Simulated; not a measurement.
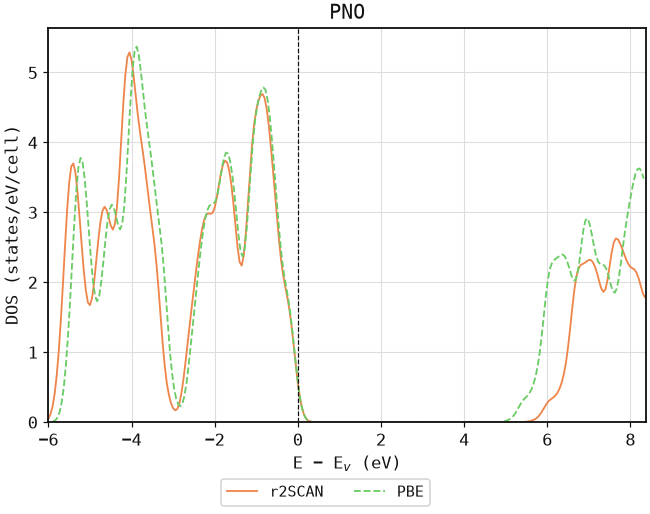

Total densities of states of PNO, space group Cc (No. 9), 6 atoms in the cell, hydrostatic strain −3.7%, by two methods on the same cell. The curves are built from the levels of the k mesh with Gaussians 0.3 eV wide, which also blur the band edges. Each is counted from its own valence-band top.

How do the methods compare?

Answer. r2SCAN gives a gap of 5.72 eV and PBE gives a gap of 5.12 eV. In the window shown, the tallest filled peak lies at −4.0 eV in r2SCAN and −3.9 eV in PBE.

Settings. r2SCAN: DFT, r2SCAN, plane waves, PAW, no spin polarisation, 6×6×8 k mesh, 500 eV cutoff. PBE: DFT, PBE, plane waves, PAW, no spin polarisation, 6×6×8 k mesh, 420 eV cutoff.

Time and hardware: of two timed runs behind this (inputs of 6 atoms), the shorter took 5.9 s of wall time and the longer 12 s, on 4 threads of Arm Neoverse V1. The hosts were shared with other jobs. The program was a development build.
